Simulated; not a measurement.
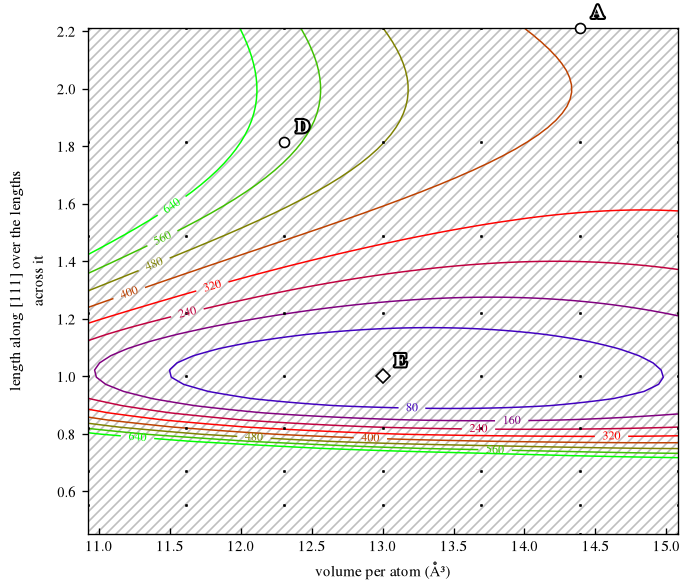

ZnCu (Pm-3m, No. 221; 2 atoms in the cell). The energy is mapped over volume and the cell's shape. First axis: volume per atom. Second axis: length along [111] over the lengths across it, relative to the cubic cell. Nothing is relaxed (symmetry fixes all fractional coordinates). The scan uses a 7 × 9 grid. At 5 points there is no value (left out of the scan, as a rule where atoms come close). Points are written as (first, second). All energies are given in meV/atom relative to the lowest grid point. Method: DFT PBE, scalar-relativistic, plane waves, PAW. Settings: cutoff 520 eV, k-mesh 16×16×16, gaussian smearing 0.15 eV, no spin polarisation.

The picture shows contour lines labelled in meV/atom (none above 640), dots at the grid points, hatched blanks where no value was computed, lettered points. Between grid points the surface is interpolated.

Is E the lowest point of the computed grid?

Answer. Yes. E, at (13.00 Å³, 1.000), has the lowest energy of the grid.

Which space group has the cell at each letter?

Answer. A: R-3m; D: R-3m; E: Pm-3m.

The run behind this (2 atoms in its input) needed 15 min on one thread of Arm Neoverse V1. Launch command: `dft run input.yaml --threads 1 --pin off --max-ram 2048MiB --backend cpu --events-out ev --progress --plain --runs-dir out`. The host was shared, so the time is rough. The program was a development build.
